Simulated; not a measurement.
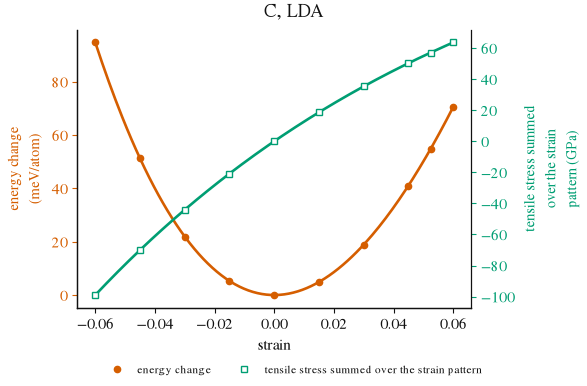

The figure shows the energy change and tensile stress summed over the strain pattern against strain for C, space group R-3m (No. 166).

Structure:
```
CELL_PARAMETERS angstrom
1.24565 0.71917 10.25388
-1.24565 0.71917 10.25388
0.00000 -1.43835 10.25388
ATOMIC_POSITIONS crystal
C 0.02482 0.02482 0.02482
C 0.97518 0.97518 0.97518
C 0.10870 0.10870 0.10870
C 0.89130 0.89130 0.89130
C 0.15837 0.15837 0.15837
C 0.84163 0.84163 0.84163
C 0.37486 0.37486 0.37486
C 0.62514 0.62514 0.62514
C 0.42532 0.42532 0.42532
C 0.57468 0.57468 0.57468
```

Computed with an electronic-structure code: homogeneous strain of a crystal along one Voigt pattern with engineering shear, fractional coordinates fixed, by plane-wave density functional theory with PAW datasets, free energies less that of the undisturbed cell; scalar-relativistic. Level: LDA, no spin polarisation.

- wave cutoff: 420 eV
- k mesh: 12×12×12
- occupations: Gaussian
- smearing width: 0.05 eV
- k shift: (0, 0, 0) (mesh steps)
- start: relaxed
- strain pattern: (0, 0, 1, 0, 0, 0) (xx yy zz yz xz xy with engineering shear)

> Is the given structure stable along this path?

Yes: the energy rises on both sides of the starting structure, which is therefore a minimum along this path.

> What does the tensile stress summed over the strain pattern do across the range?

It rises from −99 GPa at strain −0.0600 to 64 GPa at 0.0600, and changes sign near 0.000.

The computed values:

| strain | energy change (meV/atom) | tensile stress summed over the strain pattern (GPa) |
| --- | --- | --- |
| −0.0600 | 94.72 | −99 |
| −0.0450 | 51.24 | −70 |
| −0.0300 | 21.92 | −44 |
| −0.0150 | 5.27 | −21 |
| 0.0000 | 0.00 | 0 |
| 0.0150 | 4.89 | 19 |
| 0.0300 | 18.89 | 35 |
| 0.0450 | 41.05 | 50 |
| 0.0525 | 54.91 | 57 |
| 0.0600 | 70.49 | 64 |

Time and hardware: 10 of the runs behind this (LDA single point; inputs of 10 atoms) took 7.6 to 12 s of wall time each (median 8.2 s), on 2 threads of Arm Neoverse V2. Launch command: `dft run input.yaml --threads 2 --pin off --max-ram 5120MiB --backend cpu --events-out ev --progress --plain --runs-dir out`. The hosts were shared, so the times are rough. The program was a development build.
